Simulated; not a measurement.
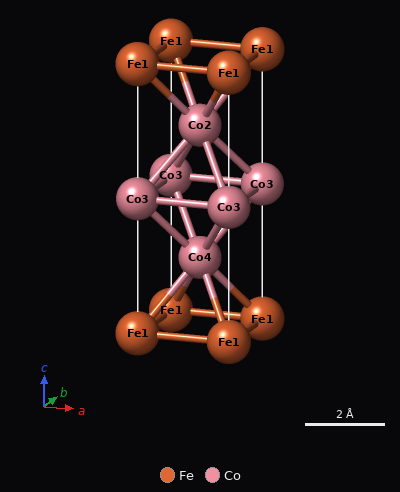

Figure 1. The structure (ball-and-stick view of the cell of the calculation, seen slightly off an axis; atoms are numbered from 1 in the order of the input). An atom can appear more than once, as a periodic image. Near neighbours in the periodic cell (some may lie outside the picture): Fe has 8 Co at 2.50 Å and 4 Fe at 2.47 Å; Co has 8 Co at 2.46 to 2.47 Å and 4 Fe at 2.50 Å; Co has 12 Co at 2.46 to 2.47 Å.

# What a change does: single-point calculation on FeCo3

System: FeCo3 (P4/mmm, 4 atoms in the cell).
Method of the first run: DFT r2SCAN, scalar-relativistic, plane waves, PAW, spin-polarised.

The structure derives from a Materials Project entry. Text and figures count atoms from 1; the logs count them from 0 in places.

### The input, the first run
```yaml
crystal:
  lattice:
    - [2.46601, 0.0, 0.0]
    - [0.0, 2.46601, 0.0]
    - [0.0, 0.0, 7.063459]
  atoms:
    - { symbol: Fe, position: [0.0, 0.0, 0.0], spin: 3.1 }
    - { symbol: Co, position: [0.5, 0.5, 0.745404], spin: 2.09 }
    - { symbol: Co, position: [0.0, 0.0, 0.5], spin: 2.12 }
    - { symbol: Co, position: [0.5, 0.5, 0.254596], spin: 2.09 }
basis:
  ecutwfc: 500
kpoints:
  mp_grid: { grid: [1, 1, 1] }
hamiltonian:
  xc: r2scan
scf:
  occupations: { method: gaussian, width: 0.1 }
output:
  forces: true
  stress: true
  eigenvalues: true
  populations: true
magnetization:
  spin_polarized: true
```

Command:
```bash
dft run input.yaml --threads 1 --pin off --max-ram 2560MiB --backend cpu --events-out ev --progress --plain --runs-dir out
```

Hardware: 1 thread of Arm Neoverse V1, 24 GiB of memory available, shared host.

### Output, shortened to warnings, some set-up lines, iterations and results (the first run)
```
Basis set: ecut = 500 eV, 1125 PW (Γ), exchange–correlation on 72×72×216 points (64 copies of the dense FFT grid, shifted against one another)
Symmetry: 16 space group operations
k-points: 1
Initial density: superposition of atomic densities (chi_scale 0.1, normalization cell)
[...]
SCF iter   1: F=—  HF=-19890.428772 eV  |F-HF|=—  |Δ(HF+E_count)|=         —  Δρ=1.49e-1 (↑1.05e-1 ↓1.49e-1)  dr2=1.43e0  dr2_τ=9.47e-2  dr2_m=5.86e0  M=11.311 μB ∫|m|=11.414 …
SCF iter   2: F=—  HF=-19893.186633 eV  |F-HF|=—  |Δ(HF+E_count)|=    2.76e0  Δρ=4.06e-2 (↑2.87e-2 ↓4.06e-2)  dr2=6.85e-1  dr2_τ=9.75e-3  dr2_m=3.88e-2  M=11.000 μB …
SCF iter   3: F=—  HF=-19895.716161 eV  |F-HF|=—  |Δ(HF+E_count)|=    2.53e0  Δρ=2.66e-2 (↑2.54e-2 ↓2.66e-2)  dr2=4.05e-1  dr2_τ=6.19e-3  dr2_m=2.96e-3  M=11.000 μB …
SCF iter   4: F=—  HF=-19898.143185 eV  |F-HF|=—  |Δ(HF+E_count)|=    2.43e0  Δρ=1.37e-2 (↑1.27e-2 ↓1.37e-2)  dr2=1.36e-1  dr2_τ=1.65e-3  dr2_m=3.00e-3  M=11.000 μB …
SCF iter   5: F=—  HF=-19898.456617 eV  |F-HF|=—  |Δ(HF+E_count)|=         —  Δρ=6.63e-3 (↑4.82e-3 ↓6.63e-3)  dr2=6.08e-2  dr2_τ=3.39e-4  dr2_m=7.29e-4  M=11.000 μB …
[... 29 lines ...]
SCF iter   6: F=-19898.674655 eV  HF=-19898.674655 eV  |F-HF|=3.32e-8  |Δ(HF+E_count)|=  1.82e-11  Δρ=7.38e-6 (↑7.38e-6 ↓5.27e-6)  dr2=3.16e-8  dr2_τ=6.37e-10  dr2_m=1.97e-9  …
SCF 2 converged in 6 iterations: F = -19898.674655 eV  dr2 = 3.16e-8
SCF iter   1: F=-19898.674655 eV  HF=-19898.674655 eV  |F-HF|=3.32e-8  |Δ(HF+E_count)|=         —  Δρ=7.39e-6 (↑7.39e-6 ↓5.27e-6)  dr2=3.17e-8  dr2_τ=6.39e-10  dr2_m=1.98e-9  …
SCF iter   2: F=-19898.674655 eV  HF=-19898.674655 eV  |F-HF|=3.08e-9  |Δ(HF+E_count)|=   6.51e-9  Δρ=3.68e-6 (↑2.06e-6 ↓3.68e-6)  dr2=7.36e-9  dr2_τ=3.41e-10  dr2_m=7.46e-10 …
SCF 3 converged in 2 iterations: F = -19898.674655 eV  dr2 = 7.36e-9
SCF converged after 2 iterations
Magnetization: 11.0000 μB (39.0000 up, 28.0000 down)
Absolute magnetization: 11.2609 μB (∫|ρ↑−ρ↓|, with the PAW one-centre terms)
Spin contamination: 0.0292 ħ² per cell (⟨S²⟩ above its minimum at these occupations)
Per-site moments (μB) at R_I (Å): [(3.4903030710715965, 1.0172291249999998), (2.4575319256454558, 1.014220151917746), (2.494605675204392, 1.014220151917746), (2.4575319256454526, 1.014220151917746)]
Free energy (F): -19898.674655 eV
Harris-Foulkes:  -19898.674655 eV  (|F-HF|=3.08e-9)
Internal energy: -19898.674655 eV  (E = F + TS)
E sigma→0 (E₀):  -19898.674655 eV
Fermi energy:    19.979271 eV
--- Per-component energies (eV) ---
  E_band       = -1000.071188
  E_kinetic    = 1725.194699
  E_local      = -10557.715758  (includes V_loc(G=0)·N_el)
  E_nonlocal   = 1610.337468
  E_hartree    = 4465.806692
  E_xc         = -592.978900
  E_vxc        = -866.167553  (∫ρ·V_xc dr)
  E_paw        = -5981.840578  (= ΣΔE_a)
  E_vpaw       = -1899.413500  (= ΣTr[D̂ρ^β])
  E_aug_tail   = 0.000371  (compensation charges beyond the density's cutoff)
  E_vtau       = 56.086770  (kinetic-family band-sum trace: ∫τ·v_τ [+ j·A + Jᵃ·Aᵃ] dr)
  E_ewald      = -10566.303556
  E_core_change = -1.175094  (= ΣΔE_core)
  E_smearing   = -0.000000  (= −TS)
  E_closure    = 0.000000  (closes the sum)
  Σ components = -19898.674655   (vs F -19898.674655, Δ=0.00e0)
--- Forces (eV/Å), atoms counted from 1 ---
  atom   1  Fe    -0.00000000     0.00000000     0.00000000
  atom   2  Co    -0.00000000     0.00000000     0.85597748
  atom   3  Co     0.00000000     0.00000000     0.00000000
  atom   4  Co    -0.00000000    -0.00000000    -0.85597748
  max |Σ_I F_I| component: 1.39e-24 eV/Å
--- Stress (GPa, compression-positive) ---
      -27.063862       0.000000       0.000000
        0.000000     -27.063862       0.000000
        0.000000       0.000000     113.782117
  P = ⅓ Tr σ = 19.8848 GPa (198.848 kbar)
--- Löwdin populations: 4 sites ---
  site symbol       q [e]    m [muB]
     0     Fe     15.9178     3.5715
     1     Co     17.0013     2.4701
     2     Co     16.9572     2.5261
     3     Co     17.0013     2.4701
  spilling = 0.001827 (of n_electrons = 67.000000)
```

The input of the second run differs as follows (lines with − go, lines with + come):
```diff
-  mp_grid: { grid: [1, 1, 1] }
+  mp_grid: { grid: [4, 4, 2] }
```

How does the second run compare with the first run?

The free energy of the second run is 4545.2 meV per atom higher, which measures how much it depends on this numerical setting. The gap of 0.99 eV on the mesh closes. Between meshes this is a matter of sampling: the true gap is no larger than the smaller value. The net moment of the cell goes from 11.00 to 7.69 μB. The pressure goes from 19.88 to 3.58 GPa. The largest force goes from 0.856 to 0.356 eV/Å. The irreducible k-points go from 1 to 12.

### Output, shortened to warnings, some set-up lines, iterations and results (the second run)
```
Basis set: ecut = 500 eV, 1125 PW (Γ), exchange–correlation on 72×72×216 points (64 copies of the dense FFT grid, shifted against one another)
Symmetry: 16 space group operations
k-points: 12 of 32
Initial density: superposition of atomic densities (chi_scale 0.1, normalization cell)
[...]
SCF iter   1: F=—  HF=-19878.450694 eV  |F-HF|=—  |Δ(HF+E_count)|=         —  Δρ=9.11e-2 (↑3.59e-2 ↓9.11e-2)  dr2=3.96e0  dr2_τ=3.25e-2  dr2_m=4.08e-1  M=8.457 μB ∫|m|=8.866 …
SCF iter   2: F=—  HF=-19877.884068 eV  |F-HF|=—  |Δ(HF+E_count)|=   5.67e-1  Δρ=2.58e-2 (↑1.02e-2 ↓2.58e-2)  dr2=3.58e-1  dr2_τ=2.96e-2  dr2_m=4.38e-2  M=8.220 μB ∫|m|=9.109 …
SCF iter   3: F=—  HF=-19878.985144 eV  |F-HF|=—  |Δ(HF+E_count)|=    1.10e0  Δρ=1.05e-2 (↑7.60e-3 ↓1.05e-2)  dr2=4.61e-2  dr2_τ=1.84e-3  dr2_m=2.92e-3  M=8.070 μB ∫|m|=9.159 …
SCF iter   4: F=—  HF=-19879.297173 eV  |F-HF|=—  |Δ(HF+E_count)|=         —  Δρ=2.44e-2 (↑9.63e-3 ↓2.44e-2)  dr2=1.99e-1  dr2_τ=1.73e-3  dr2_m=5.26e-2  M=8.259 μB ∫|m|=9.292 …
SCF iter   5: F=—  HF=-19880.535205 eV  |F-HF|=—  |Δ(HF+E_count)|=    1.24e0  Δρ=5.86e-2 (↑2.48e-2 ↓5.86e-2)  dr2=1.47e0  dr2_τ=4.82e-3  dr2_m=1.93e-1  M=7.764 μB ∫|m|=8.893 …
[... 14 lines ...]
SCF iter  20: F=—  HF=-19880.493792 eV  |F-HF|=—  |Δ(HF+E_count)|=   1.36e-6  Δρ=1.46e-5 (↑7.68e-6 ↓1.46e-5)  dr2=1.04e-7  dr2_τ=9.49e-10  dr2_m=6.72e-9  M=7.688 μB …
SCF iter  21: F=—  HF=-19880.493792 eV  |F-HF|=—  |Δ(HF+E_count)|=   5.53e-9  Δρ=6.76e-6 (↑4.69e-6 ↓6.76e-6)  dr2=3.30e-8  dr2_τ=4.21e-10  dr2_m=6.61e-10  M=7.688 μB …
SCF iter  22: F=—  HF=-19880.493792 eV  |F-HF|=—  |Δ(HF+E_count)|=   1.02e-7  Δρ=3.52e-6 (↑2.67e-6 ↓3.52e-6)  dr2=1.32e-8  dr2_τ=1.17e-10  dr2_m=2.93e-10  M=7.688 μB …
SCF iter  23: F=-19880.493792 eV  HF=-19880.493792 eV  |F-HF|=5.01e-8  |Δ(HF+E_count)|=   6.09e-8  Δρ=1.08e-5 (↑2.63e-6 ↓1.08e-5)  dr2=6.63e-8  dr2_τ=3.64e-10  dr2_m=7.16e-9  …
SCF 1 converged in 23 iterations: F = -19880.493792 eV  dr2 = 6.63e-8
this state was not tested for a lower state beside it, because the mixer in use, unlike msr1, does not test its closes by its own steps (another_mixer; see scf.mixing.algorithm and scf.lower_state_search)
SCF converged after 23 iterations
Magnetization: 7.6883 μB (37.3441 up, 29.6559 down)
Absolute magnetization: 8.7461 μB (∫|ρ↑−ρ↓|, with the PAW one-centre terms)
Spin contamination: 0.2430 ħ² per cell (⟨S²⟩ above its minimum at these occupations)
Per-site moments (μB) at R_I (Å): [(2.7622606434928176, 1.0172291249999998), (1.778246576301024, 1.014220151917746), (1.833268957955654, 1.014220151917746), (1.7782465763010233, 1.014220151917746)]
Free energy (F): -19880.493792 eV
Harris-Foulkes:  -19880.493792 eV  (|F-HF|=5.01e-8)
Internal energy: -19880.480584 eV  (E = F + TS)
E sigma→0 (E₀):  -19880.487188 eV
Entropy (-TS):   -0.013208 eV (-3.302 meV/atom)
Fermi energy:    19.512165 eV
--- Per-component energies (eV) ---
  E_band       = -1007.123616
  E_kinetic    = 1714.404637
  E_local      = -10496.792310  (includes V_loc(G=0)·N_el)
  E_nonlocal   = 1592.301651
  E_hartree    = 4415.589894
  E_xc         = -587.079872
  E_vxc        = -859.364324  (∫ρ·V_xc dr)
  E_paw        = -5951.426306  (= ΣΔE_a)
  E_vpaw       = -1845.233419  (= ΣTr[D̂ρ^β])
  E_aug_tail   = 0.000370  (compensation charges beyond the density's cutoff)
  E_vtau       = 56.376980  (kinetic-family band-sum trace: ∫τ·v_τ [+ j·A + Jᵃ·Aᵃ] dr)
  E_ewald      = -10566.303556
  E_core_change = -1.175094  (= ΣΔE_core)
  E_smearing   = -0.013208  (= −TS)
  E_closure    = -0.000000  (closes the sum)
  Σ components = -19880.493792   (vs F -19880.493792, Δ=0.00e0)
--- Forces (eV/Å), atoms counted from 1 ---
  atom   1  Fe    -0.00000000    -0.00000000     0.00000000
  atom   2  Co     0.00000000     0.00000000    -0.35577267
  atom   3  Co    -0.00000000    -0.00000000     0.00000000
  atom   4  Co     0.00000000     0.00000000     0.35577267
  max |Σ_I F_I| component: 9.86e-31 eV/Å
--- Stress (GPa, compression-positive) ---
        2.647462       0.000000       0.000000
        0.000000       2.647462       0.000000
        0.000000       0.000000       5.437197
  P = ⅓ Tr σ = 3.5774 GPa (35.774 kbar)
--- Löwdin populations: 4 sites ---
  site symbol       q [e]    m [muB]
     0     Fe     15.7259     2.7824
     1     Co     16.7452     1.7450
     2     Co     16.7387     1.7848
     3     Co     16.7452     1.7450
  spilling = 0.015598 (of n_electrons = 67.000000)
```

### The two runs side by side

| quantity | the first run | the second run |
| --- | --- | --- |
| outcome | converged | converged |
| free energy per atom (eV) | −4974.6687 | −4970.1234 |
| energy per atom, smearing taken to zero (eV) | −4974.6687 | −4970.1218 |
| gap on the mesh (eV) | 0.99 | 0.00 |
| net moment of the cell (μB) | 11.00 | 7.69 |
| absolute moment of the cell (μB) | 11.26 | 8.75 |
| pressure (GPa) | 19.88 | 3.58 |
| largest force (eV/Å) | 0.856 | 0.356 |
| irreducible k-points | 1 | 12 |
| plane waves at Γ | 1125 | 1125 |
| SCF iterations | – | 23 |
| wall time (shared host) | 25 s | 29 s |

For both runs: The electronic state found may not be the lowest one. Warnings: no lower state was ruled out. The k-point mesh may be coarse for a cell of this size, so the results may not be converged. For the first run: The mesh needn't hold the band edges, so the true gap of this method can differ.
